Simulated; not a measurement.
This input was run:

```
crystal:
  lattice:
    - [6.8035915344, 0.0, 0.0]
    - [0.0, 6.8035915344, 0.0]
    - [0.0, 0.0, 6.8035915344]
  atoms:
    - { symbol: Ga, position: [0.6369968984, 0.0267169572, 0.5346136984] }
    - { symbol: Ga, position: [0.8287325369, 0.6522768446, 0.5106625929] }
    - { symbol: Ga, position: [0.0075413912, 0.8598189596, 0.8109972897] }
    - { symbol: Ga, position: [0.2116237417, 0.2597711967, 0.8626464402] }
    - { symbol: La, position: [0.71211359, 0.2629989774, 0.0270410842] }
    - { symbol: La, position: [0.3960281431, 0.5021072466, 0.5251560904] }
    - { symbol: La, position: [0.1568145429, 1.0394289338, 0.302946619] }
    - { symbol: La, position: [0.5056955951, 0.7561510033, 0.0349019478] }
    - { symbol: O, position: [0.189531405, 0.2331523391, 0.5916360797] }
    - { symbol: O, position: [0.5242463578, 0.0874389698, 0.286061268] }
    - { symbol: O, position: [0.8179400731, 0.9243013945, 0.9919040757] }
    - { symbol: O, position: [0.6421284978, 0.2404802163, 0.6889980686] }
    - { symbol: O, position: [0.5841880629, 0.7701802774, 0.6432787155] }
    - { symbol: O, position: [0.7001054826, 0.5424930187, 0.3018559776] }
    - { symbol: O, position: [0.2448004153, -0.0316018015, 0.9118624897] }
    - { symbol: O, position: [0.9087803717, 0.9273610972, 0.5241918671] }
    - { symbol: O, position: [0.0136189711, 0.6036137501, 0.7066150403] }
    - { symbol: O, position: [0.0463863293, 0.2844356478, 0.0750084823] }
    - { symbol: O, position: [0.2809828678, 0.7242719885, 0.2929402] }
    - { symbol: O, position: [0.4093355206, 0.4495139329, 0.9153007717] }
basis:
  ecutwfc: 420
kpoints:
  mp_grid: { grid: [2, 2, 2] }
hamiltonian:
  xc: pbe
scf:
  occupations: { method: gaussian, width: 0.05 }
  n_extra_bands: 140
output:
  forces: true
  stress: true
  eigenvalues: true
  populations: true
  dos: { projected: true, de: 0.05 }
  bader: true
  write_density: true
  write_potential: true
  elf: true
  volumetric_format: npy
```

Run as:
```bash
dft run input.yaml --threads 8 --pin off --max-ram 14336MiB --backend cpu --events-out ev --progress --plain --runs-dir out
```

What will the density of states look like?

There is a gap; over the k points computed it is 2.62 eV. By projected weight, the top eV of the valence band is O 2p (90 %); the bottom eV of the conduction band is Ga 4s (30 %) and O 2p (20 %). The upper group of valence states starts about 3.9 eV under the valence-band top, with a gap beneath it; it holds about 64 electrons a cell.

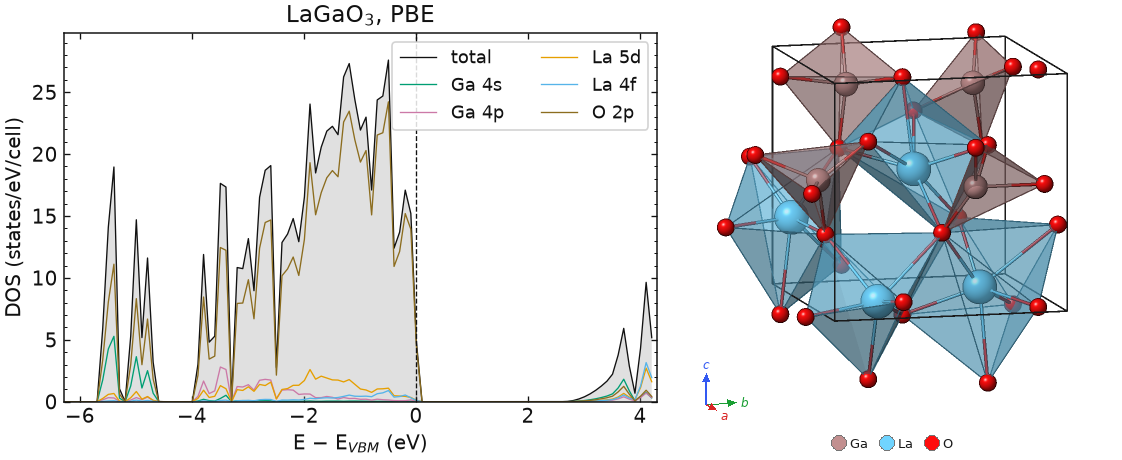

Density of states, beside the structure. Energies are counted from the top of the valence band. The partial curves are projected on Löwdin-orthogonalised atomic shells.

Run time: the PBE single point behind this (20 atoms in its input) needed 32 s of wall time on 8 threads of Arm Neoverse V1, with a peak memory of 2.2 GiB. The host was shared with other jobs. The program was a development build.
